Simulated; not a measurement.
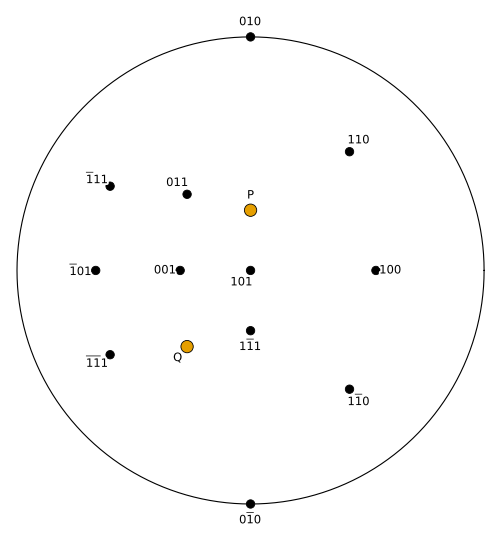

Crystal: NiF2, coordinates from a relaxation (final pressure about 5 GPa) with DFT, PAW plane waves, r2scan+U. Stereographic projection of plane normals (upper hemisphere) centred on (1 0 1). The drawing is computed from the coordinates (standard cell, symmetry found to 0.002 Å).

a = 4.608 Å, b = 4.608 Å, c = 3.055 Å, α = 90.00°, β = 90.00°, γ = 90.00°.

**Index the poles marked P, Q.**

P is (1 1 1), 28.9° from the centre; Q is (0 −1 1), 46.0° from the centre.

**What is the angle between the normals of (0 1 1) and (0 −1 1), and what are their d_hkl = 1/|g|?**

67.1°; d = 2.547 Å and 2.547 Å.

The run behind this (6 atoms in its input) took 1.9 min of wall time on 2 threads (processor not recorded). The program was a development build.
